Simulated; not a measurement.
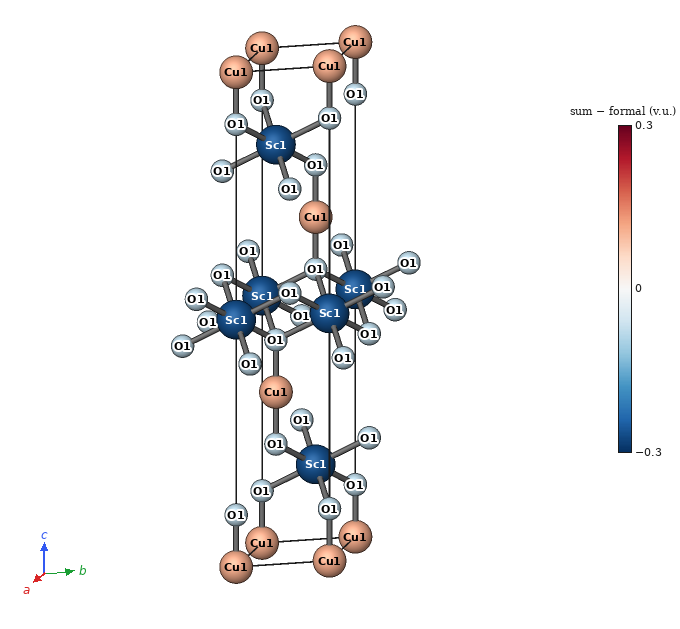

Atoms of ScCuO₂ (R-3m) coloured by their computed bond-valence sum less the size of their formal valence (view slightly off an axis).

Bond valence s = exp((R0 − d)/b), R0 fitted to published crystal structures with b = 0.37 Å; R0 in Å: Sc3+–O 1.839; Cu+–O 1.566.

Origin of the cell: a calculation's input that goes back to an entry of the Crystallography Open Database (an earlier step may have relaxed or displaced it).

```yaml
crystal:
  lattice:
    - [3.21550, 0.00000, 0.00000]
    - [-1.60775, 2.78470, 0.00000]
    - [0.00000, 0.00000, 17.08899]
  atoms:
    - { symbol: Sc, position: [0.66667, 0.33333, 0.83333] }
    - { symbol: Cu, position: [0.00000, 0.00000, 0.00000] }
    - { symbol: O, position: [0.33333, 0.66667, 0.77187] }
    - { symbol: O, position: [0.00000, 0.00000, 0.89480] }
    - { symbol: Sc, position: [0.33333, 0.66667, 0.16667] }
    - { symbol: Cu, position: [0.66667, 0.33333, 0.33333] }
    - { symbol: O, position: [0.00000, 0.00000, 0.10520] }
    - { symbol: O, position: [0.66667, 0.33333, 0.22813] }
    - { symbol: Sc, position: [0.00000, 0.00000, 0.50000] }
    - { symbol: Cu, position: [0.33333, 0.66667, 0.66667] }
    - { symbol: O, position: [0.66667, 0.33333, 0.43853] }
    - { symbol: O, position: [0.33333, 0.66667, 0.56147] }
```

Site labels: Sc1 at 0.667, 0.333, 0.833; Cu1 at 0.000, 0.000, 0.000; O1 at 0.333, 0.667, 0.772.

Which site departs most from its formal valence?

Answer. Sc1, whose sum is 2.74 against 3: it is underbonded, its bonds being long for the ion.

Give the sums of all sites.

Answer.
| site | x, y, z | formal valence | bond-valence sum | difference |
| --- | --- | --- | --- | --- |
| Sc1 | 0.667, 0.333, 0.833 | +3 | 2.74 | -0.26 |
| Cu1 | 0.000, 0.000, 0.000 | +1 | 1.11 | 0.11 |
| O1 | 0.333, 0.667, 0.772 | −2 | 1.92 | -0.08 |

Is the structure strained by this measure?

Answer. The global instability index (root mean square of the differences over all atoms) is 0.15 v.u.: moderate strain, common in real structures. The cell was not relaxed for this table, and a volume that is off by a few per cent shifts all sums together.

The run behind this (4 atoms in its input) lasted 3.8 s of wall time on one thread (processor not recorded). The program was a development build.
